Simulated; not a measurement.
Input of the run:

```
crystal:
  lattice:
    - [4.895154244, 0.0, 0.0]
    - [0.0, 4.895154244, 0.0]
    - [0.0, 0.0, 4.895154244]
  atoms:
    - { symbol: Mg, position: [0.0, 0.5, 0.5] }
    - { symbol: Mg, position: [0.5, 0.5, 0.0] }
    - { symbol: Mg, position: [0.5, 0.0, 0.5] }
    - { symbol: Mg, position: [0.0, 0.0, 0.0] }
    - { symbol: O, position: [0.4114953874, 0.0885046126, 0.9114953874] }
    - { symbol: O, position: [0.0885046126, 0.9114953874, 0.4114953874] }
    - { symbol: O, position: [0.9114953874, 0.4114953874, 0.0885046126] }
    - { symbol: O, position: [0.5885046126, 0.5885046126, 0.5885046126] }
    - { symbol: O, position: [0.4114953874, 0.4114953874, 0.4114953874] }
    - { symbol: O, position: [0.0885046126, 0.5885046126, 0.9114953874] }
    - { symbol: O, position: [0.9114953874, 0.0885046126, 0.5885046126] }
    - { symbol: O, position: [0.5885046126, 0.9114953874, 0.0885046126] }
basis:
  ecutwfc: 420
kpoints:
  mp_grid: { grid: [6, 6, 6] }
  band_path:
    path:
      - [[0.0, 0.0, 0.0], [0.0, 0.5, 0.0], [0.5, 0.5, 0.0], [0.0, 0.0, 0.0], [0.5, 0.5, 0.5], [0.0, 0.5, 0.0]]
      - [[0.5, 0.5, 0.5], [0.5, 0.5, 0.0], [0.5, 0.0, 0.0]]
    npoints: 10
hamiltonian:
  xc: pbe
scf:
  occupations: { method: gaussian, width: 0.02 }
  n_extra_bands: 30
output:
  forces: true
  stress: true
  eigenvalues: true
  populations: true
  dos: { projected: true, de: 0.02, nscf_kmesh: { grid: [9, 9, 9] } }
  bader: false
  write_density: true
  write_potential: true
  elf: true
  volumetric_format: npy
```

Run as:
```bash
dft run input.yaml --threads 1 --pin off --max-ram 2560MiB --backend cpu --events-out ev --progress --plain --runs-dir out
```

What does the calculation give for the electronic structure?

There is a gap; over the k points computed it is 3.86 eV. By projected weight, the top eV of the valence band is O 2p almost alone; the bottom eV of the conduction band is O 2p (85 %). The upper group of valence states starts about 1.8 eV under the valence-band top (which lies at −1.9 eV on this axis), with a gap beneath it; it holds about 16 electrons a cell. The tallest peak in the window is at −2.4 eV; by projected weight it is O 2p almost alone.

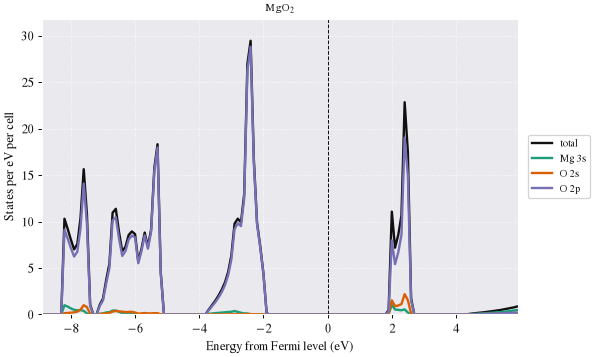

Density of states. Energies are counted from the Fermi level. The partial curves are projected on Löwdin-orthogonalised atomic shells.

The PBE single point behind this (12 atoms in its input) took 97 s of wall time on one thread of Intel Xeon at 2.5 GHz (Skylake/Cascade Lake), with a peak memory of 0.6 GiB. The host was shared with other jobs. The program was a development build.
